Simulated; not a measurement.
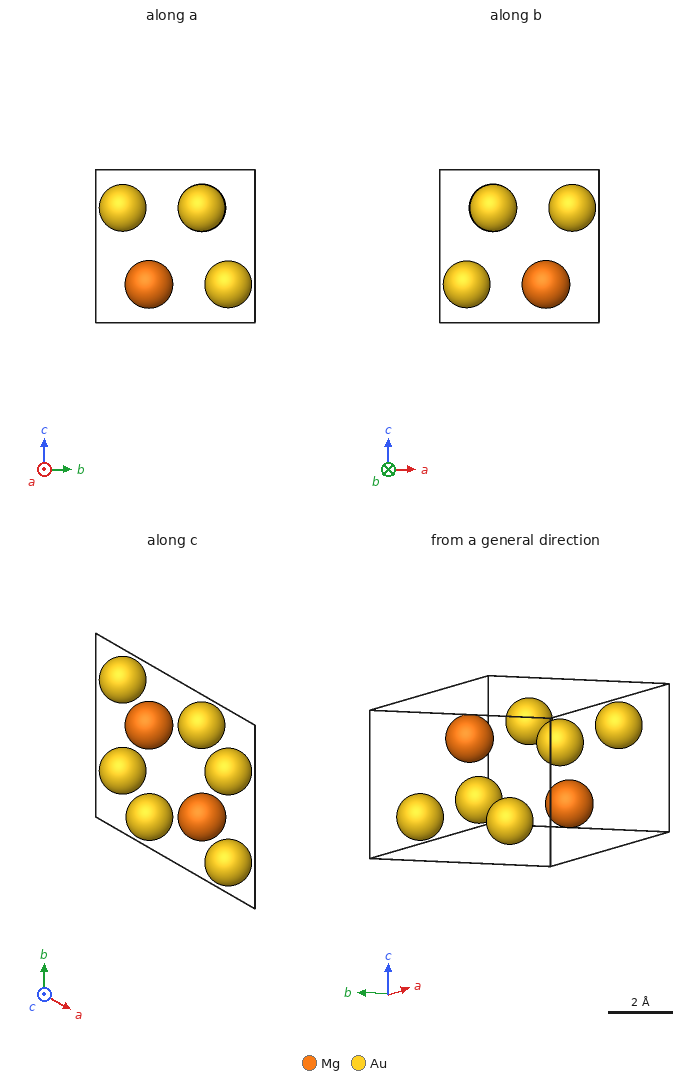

This spheres-only model is shown along the a axis, along the b axis, along the c axis and from a general direction. Lines trace the edges of the conventional unit cell.

Which compound is drawn?

MgAu3. The cell holds 2 Mg, 6 Au, counting shared atoms by their share.

Lattice type?

Primitive hexagonal.

What space-group symmetry does the structure have?

P6_3/mmc (No. 194), with Mg on 2d and Au on 6h.

The initial geometry was a structure listed in the Materials Project. The final geometry of a relaxation with DFT PBE, scalar-relativistic, plane waves, PAW is shown.

Timing: the PBE cell relaxation behind this (8 atoms in its input) took 84 s (wall time) on 2 threads of Arm Neoverse V1, with a peak memory of 0.62 GiB. The host was shared, and the program was a development build.
